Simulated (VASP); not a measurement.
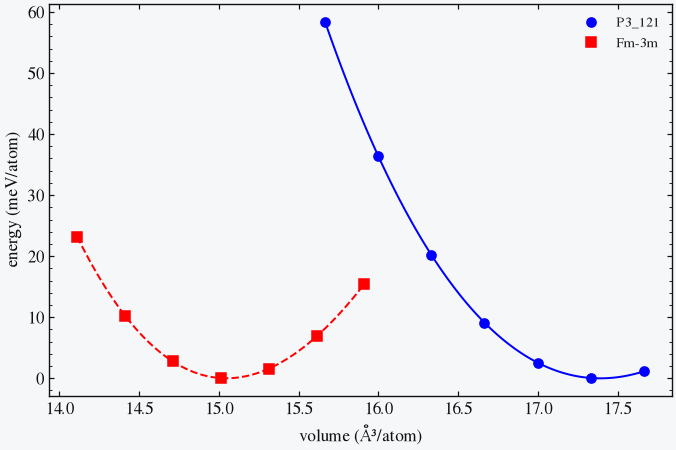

The figure shows the energy against volume, with one curve for each structure, for HgO. Each energy curve has its own zero, so the curves don't rank the structures.

Method: plane-wave DFT, no spin polarisation; energies at scaled volumes of the given cell, shape and fractions fixed, counted from the fit's minimum, third-order Birch-Murnaghan fit (VASP 6.6.1). Level: PBE.

occupations Fermi–Dirac; smearing width 0.05 eV; potentials VASP PAW PBE potentials, recommended; wave cutoff 520 eV.

Settings that differ: P3_121: k mesh 9×9×3; Fm-3m: k mesh 9×9×9.

> Order the curves by fitted equilibrium volume, smallest first.

Fm-3m 15.048, P3_121 17.392 Å³/atom.

> Order the curves by fitted bulk modulus, smallest first.

P3_121 88.4, Fm-3m 111.8 GPa.

Caveats: spin-orbit coupling left out, heavy elements; shape and atomic fractions are frozen while scaling, which makes layered, chain and framework solids too stiff.

Cost: 16 timed runs behind this (inputs of 2 to 6 atoms) took 8.8 s to 8.4 min of wall time each (median 67 s), on one MPI rank of Intel Xeon 6975P-C (Granite Rapids) or Intel Xeon Platinum 8559C (Emerald Rapids). The hosts were shared with other jobs, which can slow a run.
